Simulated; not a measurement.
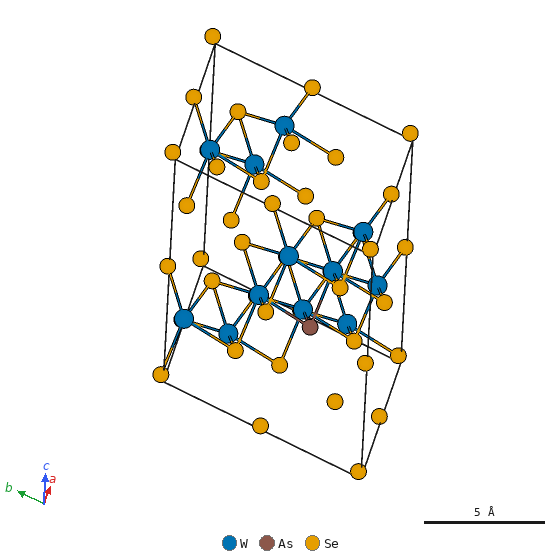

Drawn in the ball-and-stick manner and seen from a general direction. The outline marks the supercell. The host is WSe₂, in a cell of 36 sites, and the cell carries a charge of +1.

Q: Spot the defect.

A: Arsenic on a selenium site (a substitutional impurity). It is bonded to three W in a trigonal pyramidal arrangement at about 2.5 Å. Some metal-metal contacts may not be counted.

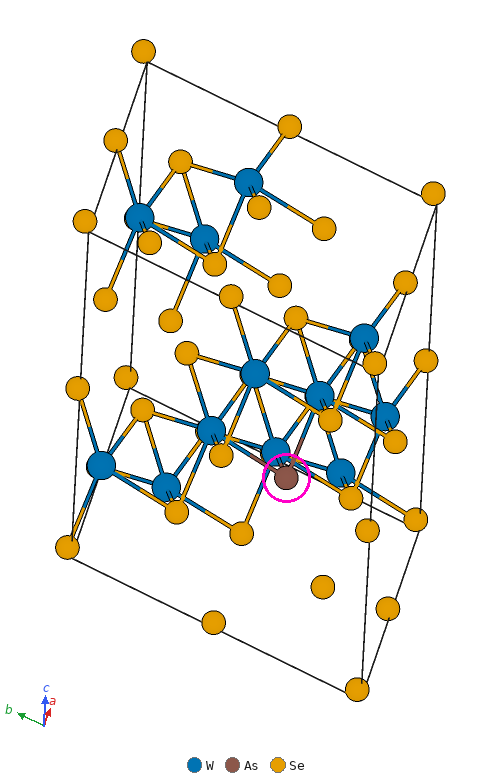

The same cell with a ring at the defect's site.

The atoms were relaxed in the host's cell with DFT PBE+D3(BJ), scalar-relativistic, plane waves, PAW.

Time and hardware: the PBE+D3(BJ) relaxation behind this (36 atoms in its input) needed 2.6 min on 4 threads of Intel Xeon 6975P-C (Granite Rapids), with a peak memory of 4.8 GiB. The machine was shared, and the program was a development build.
